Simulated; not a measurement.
**Single-point calculation of SnO2**

The run: single-point calculation of SnO2 (slab, 18 atoms in the cell). Method and program: DFT, PBEsol, plane waves, PAW.

The structure derives from an entry of the Crystallography Open Database.

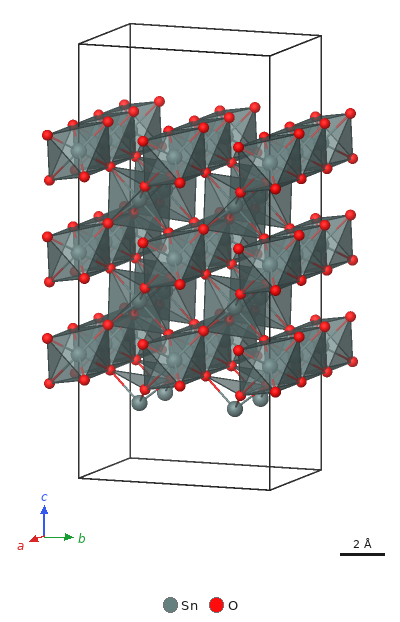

The structure (polyhedral view of the 2 × 2 repeat of the cell, with the vacuum cut short, seen slightly off an axis; polyhedra are completed across the faces of the cell). An atom can appear more than once, as a periodic image.

## Input
```yaml
crystal:
  lattice:
    - [3.2120684233, 0.0, 0.0]
    - [0.0, 4.7689689707, 0.0]
    - [0.0, 0.0, 28.3830455786]
  atoms:
    - { symbol: Sn, position: [0.5, 0.5, 0.2642422561] }
    - { symbol: O, position: [0.0, 0.6937234944, 0.2967920166] }
    - { symbol: O, position: [0.5, 0.1937234944, 0.3157033704] }
    - { symbol: Sn, position: [0.0, 0.0, 0.3482531308] }
    - { symbol: O, position: [0.5, 0.8062765056, 0.3808028913] }
    - { symbol: O, position: [0.0, 0.3062765056, 0.3997142451] }
    - { symbol: Sn, position: [0.5, 0.5, 0.4322640055] }
    - { symbol: O, position: [0.0, 0.6937234944, 0.4648137659] }
    - { symbol: O, position: [0.5, 0.1937234944, 0.4837251198] }
    - { symbol: Sn, position: [0.0, 0.0, 0.5162748802] }
    - { symbol: O, position: [0.5, 0.8062765056, 0.5488246406] }
    - { symbol: O, position: [0.0, 0.3062765056, 0.5677359945] }
    - { symbol: Sn, position: [0.5, 0.5, 0.6002857549] }
    - { symbol: O, position: [0.0, 0.6937234944, 0.6328355153] }
    - { symbol: O, position: [0.5, 0.1937234944, 0.6517468692] }
    - { symbol: Sn, position: [0.0, 0.0, 0.6842966296] }
    - { symbol: O, position: [0.5, 0.8062765056, 0.71684639] }
    - { symbol: O, position: [0.0, 0.3062765056, 0.7357577439] }
basis:
  ecutwfc: 420
kpoints:
  mp_grid: { grid: [8, 6, 1] }
hamiltonian:
  xc: pbesol
scf:
  occupations: { method: gaussian, width: 0.05 }
  max_iter: 80
output:
  forces: true
  eigenvalues: true
  stress: true
efield:
  AXIS: 3
  dipole_correction: true
  ramp_width: 0.04
```

Run on 2 threads of Arm Neoverse V2, 24 GiB of memory available, shared host.

Launch command:
```bash
dft run input.yaml --threads 2 --pin off --max-ram 5120MiB --backend cpu --events-out ev --progress --plain --runs-dir out
```

## Log
```
Error: YAML parse error: error: line 39 column 3: unknown field `AXIS`, expected one of axis, amplitude, dipole_correction, ramp_position, ramp_width
  --> <input>:39:3
   |
37 |   stress: true
38 | efield:
39 |   AXIS: 3
   |   ^ unknown field `AXIS`, expected one of axis, amplitude, dipole_correction, ramp_position, ramp_width
40 |   dipole_correction: true
41 |   ramp_width: 0.04
   |
```

## What the run reported

```csv
quantity,value
outcome,refused by the program
```

This input holds a deliberate fault: a misspelt key (`efield.axis`). The program refused the input: “YAML parse error: error: line 39 column 3: unknown field `AXIS`, expected one of axis, amplitude, dipole_correction, ramp_position, ramp_width --> <input>:39:3 | 37 | stress: true 38 | efield: 39 | AXIS: 3 | ^ unknown field `AXIS`, expected one of axis, amplitude, dipole_correction, ramp_position, ramp_width 40 | …”

The run behind this (18 atoms in its input) lasted 0.02 s of wall time on 2 threads of Arm Neoverse V2. The machine was shared with other jobs. The program was a development build.
